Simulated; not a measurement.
**A series of single points on Ti3Al5**

System: Ti3Al5 (8 atoms in the cell).
Method: DFT PBEsol, scalar-relativistic, plane waves, PAW, no spin polarisation.

The 7 runs differ only in the geometry, by a strain of the cell at fixed fractional positions. Against run 4, the strain is εzz = η. The structure derives from a Materials Project entry.

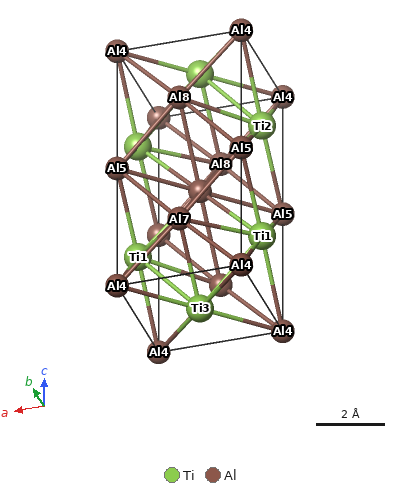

Figure 1. The structure of run 4 (ball-and-stick view of the cell of the calculation, seen at an oblique angle; atoms are numbered from 1 in the order of the input). An atom can appear more than once, as a periodic image.

### Input of run 4
```yaml
crystal:
  lattice:
    - [3.8854354518, 0.0, 0.0]
    - [0.0, 4.0017892621, 0.0]
    - [0.0, 0.0, 8.1732237824]
  atoms:
    - { symbol: Ti, position: [0.0, 0.5, 0.2646132917] }
    - { symbol: Ti, position: [0.0, 0.5, 0.7353867083] }
    - { symbol: Ti, position: [0.5, 0.5, 0.0] }
    - { symbol: Al, position: [0.0, 0.0, 0.0] }
    - { symbol: Al, position: [0.0, 0.0, 0.5] }
    - { symbol: Al, position: [0.5, 0.5, 0.5] }
    - { symbol: Al, position: [0.5, 0.0, 0.2417027397] }
    - { symbol: Al, position: [0.5, 0.0, 0.7582972603] }
basis:
  ecutwfc: 420
kpoints:
  mp_grid: { grid: [10, 10, 6] }
hamiltonian:
  xc: pbesol
scf:
  occupations: { method: gaussian, width: 0.15 }
output:
  forces: true
  stress: true
  eigenvalues: true
```

Command:
```bash
dft run input.yaml --threads 2 --pin off --max-ram 5120MiB --backend cpu --events-out ev --progress --plain --runs-dir out
```

Run 2 differs from it as follows:
```diff
-    - [0.0, 0.0, 8.1732237824]
+    - [0.0, 0.0, 7.6900775489]
```

### Results, with one run withheld

| run | strain parameter η (%) | free energy per atom, from the lowest run given (meV) | pressure (GPa) |
| --- | --- | --- | --- |
| 1 | −7.3892 | 37.22 | 8.37 |
| 2 | −5.9113 | ? | ? |
| 3 | −2.9557 | 0.13 | 1.83 |
| 4 | 0.0000 | 0.00 | −1.71 |
| 5 | 1.4778 | 6.51 | −3.25 |
| 6 | 2.9557 | 17.01 | −4.67 |
| 7 | 4.4335 | 31.17 | −5.95 |

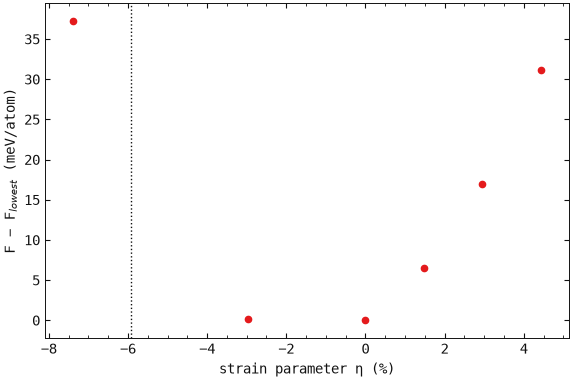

Figure 2. Free energy per atom of the runs given; the dotted line marks run 2.

Fit the runs given and predict run 2.

A cubic polynomial in the coordinate, fitted to the 6 runs given, misses them by at most 0.02 meV per atom. With x = η + 0.2463, it reads F = −0.65727 + 2.4966 x + 0.98816 x² − 0.014528 x³ (meV per atom). At run 2 it gives 19.55 meV per atom, and the run itself gives 19.62. The fit has its minimum at η = −1.4762 %.

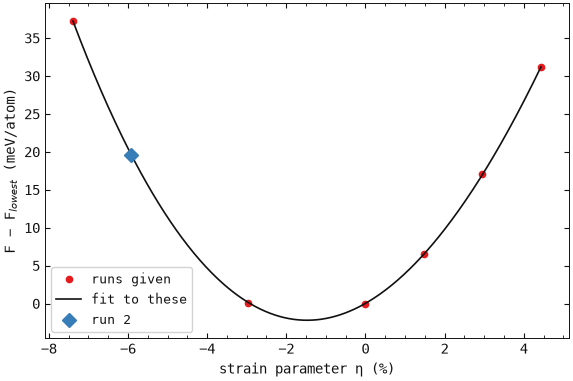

Figure 3. The fit and the withheld run.

### Output, shortened to warnings, some set-up lines, iterations and results (run 2)
```
Basis set: ecut = 420 eV, 2365 PW (Γ), exchange–correlation on 54×54×108 points (8 copies of the dense FFT grid, shifted against one another)
Symmetry: 8 space group operations
k-points: 144 of 600
Initial density: superposition of atomic densities (neutral atoms: chi_scale 0, normalization atom), corrected by the library's trained network
[...]
SCF iter   1: F=—  HF=-10047.637311 eV  |F-HF|=—  |Δ(HF+E_count)|=         —  Δρ=7.43e-3  dr2=1.62e-1  ethr=1.77e-3  ⟨swp⟩=6.4  Hψ=22286  notcnv=0
SCF iter   2: F=—  HF=-10047.624714 eV  |F-HF|=—  |Δ(HF+E_count)|=   1.26e-2  Δρ=3.51e-3  dr2=4.53e-2  ethr=3.17e-4  ⟨swp⟩=1.0  Hψ=6050  notcnv=0  defer=1
SCF iter   3: F=—  HF=-10047.619953 eV  |F-HF|=—  |Δ(HF+E_count)|=   4.76e-3  Δρ=5.28e-4  dr2=7.23e-4  ethr=8.88e-5  ⟨swp⟩=2.0  Hψ=5019  notcnv=0  defer=1
SCF iter   4: F=—  HF=-10047.619809 eV  |F-HF|=—  |Δ(HF+E_count)|=   1.44e-4  Δρ=1.01e-4  dr2=4.62e-5  ethr=1.42e-6  ⟨swp⟩=2.0  Hψ=6250  notcnv=0  defer=1
SCF iter   5: F=—  HF=-10047.619666 eV  |F-HF|=—  |Δ(HF+E_count)|=   1.43e-4  Δρ=2.98e-5  dr2=1.55e-6  ethr=9.06e-8  ⟨swp⟩=2.0  Hψ=6303  notcnv=0  defer=29
SCF iter   6: F=—  HF=-10047.619666 eV  |F-HF|=—  |Δ(HF+E_count)|=   2.51e-7  Δρ=1.25e-5  dr2=2.32e-7  ethr=1.96e-10  ⟨swp⟩=9.1  Hψ=20937  notcnv=0
SCF iter   7: F=-10047.619666 eV  HF=-10047.619666 eV  |F-HF|=3.67e-9  |Δ(HF+E_count)|=   4.47e-8  Δρ=2.21e-6  dr2=6.03e-9  ethr=1.96e-10  ⟨swp⟩=5.0  Hψ=16892  notcnv=0
SCF 1 converged in 7 iterations: F = -10047.619666 eV  dr2 = 6.03e-9
SCF converged after 7 iterations
Free energy (F): -10047.619666 eV
Harris-Foulkes:  -10047.619666 eV  (|F-HF|=3.67e-9)
Internal energy: -10047.569528 eV  (E = F + TS)
E sigma→0 (E₀):  -10047.594597 eV
Entropy (-TS):   -0.050138 eV (-6.267 meV/atom)
Fermi energy:    11.249997 eV
--- Per-component energies (eV) ---
  E_band       = -441.824698
  E_kinetic    = 947.472437
  E_local      = -3443.465016  (includes V_loc(G=0)·N_el)
  E_nonlocal   = 84.288844
  E_hartree    = 1511.503725
  E_xc         = -493.778952
  E_vxc        = -518.937636  (∫ρ·V_xc dr)
  E_paw        = -5344.903549  (= ΣΔE_a)
  E_vpaw       = -534.194040  (= ΣTr[D̂ρ^β])
  E_aug_tail   = 0.000343  (compensation charges beyond the density's cutoff)
  E_ewald      = -3309.201208
  E_core_change = 0.513848  (= ΣΔE_core)
  E_smearing   = -0.050138  (= −TS)
  E_closure    = 0.000000  (closes the sum)
  Σ components = -10047.619666   (vs F -10047.619666, Δ=0.00e0)
--- Forces (eV/Å), atoms counted from 1 ---
  atom   1  Ti     0.00000000     0.00000000    -0.15415416
  atom   2  Ti     0.00000000     0.00000000     0.15415416
  atom   3  Ti     0.00000000     0.00000000     0.00000000
  atom   4  Al     0.00000000     0.00000000     0.00000000
  atom   5  Al     0.00000000     0.00000000     0.00000000
  atom   6  Al     0.00000000     0.00000000     0.00000000
  atom   7  Al     0.00000000     0.00000000     0.11017666
  atom   8  Al     0.00000000     0.00000000    -0.11017666
  max |Σ_I F_I| component: 9.86e-31 eV/Å
--- Stress (GPa, compression-positive) ---
        4.174549       0.000000       0.000000
        0.000000       3.692689       0.000000
        0.000000       0.000000      10.174137
  P = ⅓ Tr σ = 6.0138 GPa (60.138 kbar)
```

Cost: 7 timed runs behind this (PBEsol single point; inputs of 8 atoms) took 14 to 17 s of wall time each (median 17 s), on 2 threads of Arm Neoverse V2. The hosts were shared, so the times are rough. The program was a development build.
